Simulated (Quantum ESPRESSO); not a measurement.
## A series of single points on Co

System: Co (2 atoms in the cell).
Method: Kohn-Sham DFT of a periodic cell, PBEsol, GBRV 1.5 PBEsol, spin-polarised (Quantum ESPRESSO 7.5).

The 7 runs differ only in the geometry, by an even scaling of the cell at fixed fractional positions. The structure derives from a Materials Project entry.

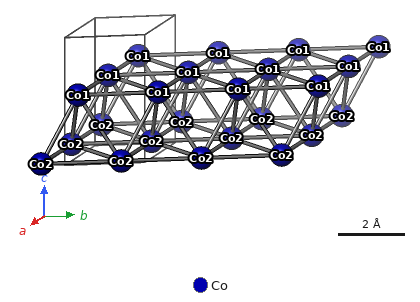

Figure 1. The structure of run 4 (ball-and-stick view of the cell of the calculation, repeated 3 × 4 × 1, seen slightly off an axis; atoms are numbered from 1 in the order of the input). An atom can appear more than once, as a periodic image.

### Input of run 4
```
&CONTROL
  calculation = 'scf'
  prefix = 'pwscf'
  outdir = './tmp'
  pseudo_dir = './pseudo'
  tstress = .true.
  disk_io = 'nowf'
/
&SYSTEM
  ibrav = 0
  nat = 2
  ntyp = 1
  ecutwfc = 56
  ecutrho = 448
  nbnd = 28
  occupations = 'smearing'
  smearing = 'fd'
  degauss = 0.00367493
  nspin = 2
  starting_magnetization(1) = 0.1176
/
&ELECTRONS
  conv_thr = 4d-10
  electron_maxstep = 120
  mixing_beta = 0.3
/
ATOMIC_SPECIES
Co    58.9332 co_pbesol_v1.2.uspp.F.UPF
CELL_PARAMETERS angstrom
   2.4873648738    0.0000000000    0.0000000000
  -1.2436824369    2.1541211692    0.0000000000
   0.0000000000    0.0000000000    4.0632895034
ATOMIC_POSITIONS crystal
Co     0.3333333333    0.6666666667    0.7401390000
Co     0.6666666667    0.3333333333    0.2598610000
K_POINTS automatic
12 12 7 0 0 0
```

Command:
```bash
OMP_NUM_THREADS=1 mpirun -n 2 pw.x -nk 2 -in pw.in > pw.out
```

Run 3 differs from it as follows:
```diff
-   2.4873648738    0.0000000000    0.0000000000
-  -1.2436824369    2.1541211692    0.0000000000
-   0.0000000000    0.0000000000    4.0632895034
+   2.4706706468    0.0000000000    0.0000000000
+  -1.2353353234    2.1396635445    0.0000000000
+   0.0000000000    0.0000000000    4.0360182824
```

### Results, with one run withheld

```csv
run,volume per atom (Å³),"free energy per atom, from the lowest run given (meV)",pressure (GPa)
1,10.233,3.24,4.88
2,10.450,0.00,−0.31
3,10.668,?,?
4,10.886,12.84,−9.12
5,11.103,27.63,−12.88
6,11.321,47.22,−16.16
7,11.539,71.04,−19.05
```

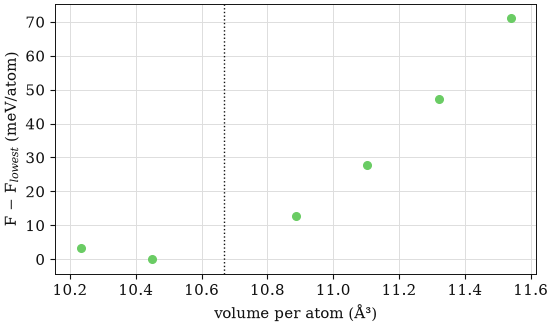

Figure 2. Free energy per atom of the runs given; the dotted line marks run 3.

Fit the runs given and predict run 3.

A cubic polynomial in V^(−2/3) (the Birch–Murnaghan form), fitted to the 6 runs given, misses them by at most 0.04 meV per atom. With x = V^(−2/3) − 0.20334 Å⁻², it reads F = 14.021 − 4698.3 x + 3.8993e+05 x² + 4.8631e+05 x³ (meV per atom). At run 3 it gives 3.42 meV per atom, and the run itself gives 3.43. The slope of the fit gives a pressure −dF/dV of −4.82 GPa there, and the run prints −4.94 GPa. The two needn't agree exactly: the fit is approximate, and the printed stress carries an error of its own. The fit has its minimum at 10.444 Å³ per atom, where V d²F/dV² gives 238 GPa. Cell shape and fractional positions are held, so this is the stiffness under even scaling; the relaxed bulk modulus wasn't computed.

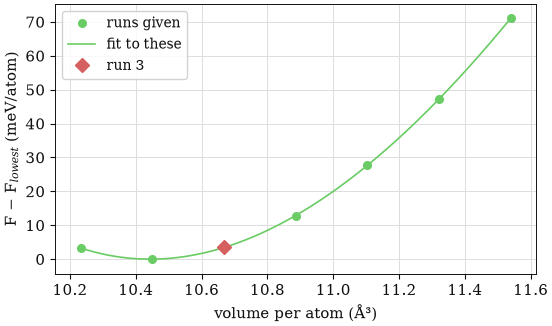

Figure 3. The fit and the withheld run.

### Some lines of the output (run 3)
```
[...]
     total energy              =    -596.54448346 Ry
     total energy              =    -596.54591097 Ry
     total energy              =    -596.54649320 Ry
     total energy              =    -596.54665062 Ry
     total energy              =    -596.54667179 Ry
     total energy              =    -596.54669808 Ry
     total energy              =    -596.54669933 Ry
     total energy              =    -596.54669963 Ry
     total energy              =    -596.54669967 Ry
     the Fermi energy is    18.7087 ev
!    total energy              =    -596.54669968 Ry
     The total energy is F=E-TS. E is the sum of the following terms:
     Computing stress (Cartesian axis) and pressure
          total   stress  (Ry/bohr**3)                   (kbar)     P=      -49.43
```

Timing: 7 timed runs behind this (PBEsol single point; inputs of 2 atoms) needed 27 to 32 s of wall time each (median 29 s), on 2 MPI ranks of Intel Xeon 6975P-C (Granite Rapids). The hosts were shared, so the times are rough.
